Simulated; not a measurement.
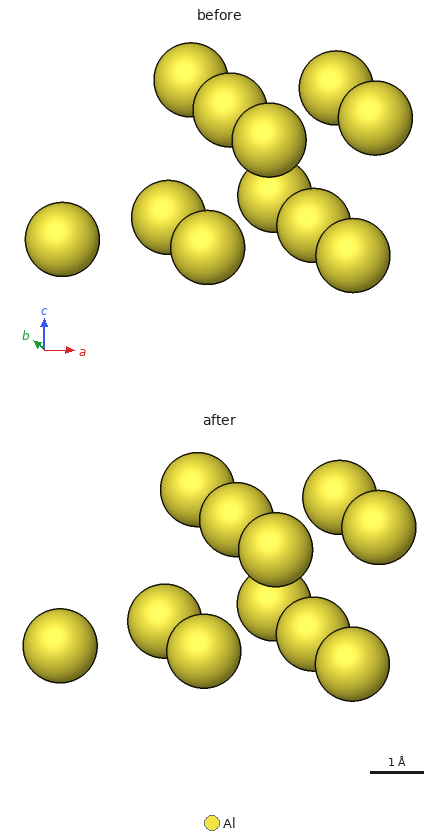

The structure of a slab of composition Al (cut from the Fm-3m phase) before (top) and after (bottom) a constrained relaxation, at one scale.

Style: spheres-only. Shown: the atoms within 4.2 Å of the atom that moves most (axes of the 1 × 3 repeat of the cell, outlined in the plane, without the vacuum (origin shifted)), slightly off an axis.

Case: stripe over 2 of 6 cells, two steps. 12 atoms are held fixed.

Theory: DFT PBEsol, scalar-relativistic, plane waves, PAW. (plane-wave cutoff 420 eV; k-point mesh 2 × 12 × 1; occupations gaussian; smearing width 0.1 eV; no spin polarisation; dipole correction; atoms relaxed in a fixed cell; force threshold 0.02 eV/Å; at most 45 steps)

Summarise the run.

Answer. Over 2 accepted moves (3 points after the start) the energy falls by 59.0 meV per cell of the calculation. Largest force component left free by the constraints: 0.32 eV/Å at the start, 0.015 eV/Å at the end. 1 step only repeated the SCF at the same geometry. The largest move is that of an Al atom, 0.16 Å at 53° to the normal (−c side). The cell doesn't change. Near-neighbour distances that change, for instance: Al–Al 2.839 → 2.738 Å, Al–Al 2.839 → 2.896 Å, Al–Al 2.839 → 2.789 Å, Al–Al 2.839 → 2.813 Å. Cost: 47 s on 4 threads of Intel(R) Xeon(R) 6975P-C (Granite Rapids) (shared host), peak memory 1.7 GiB.
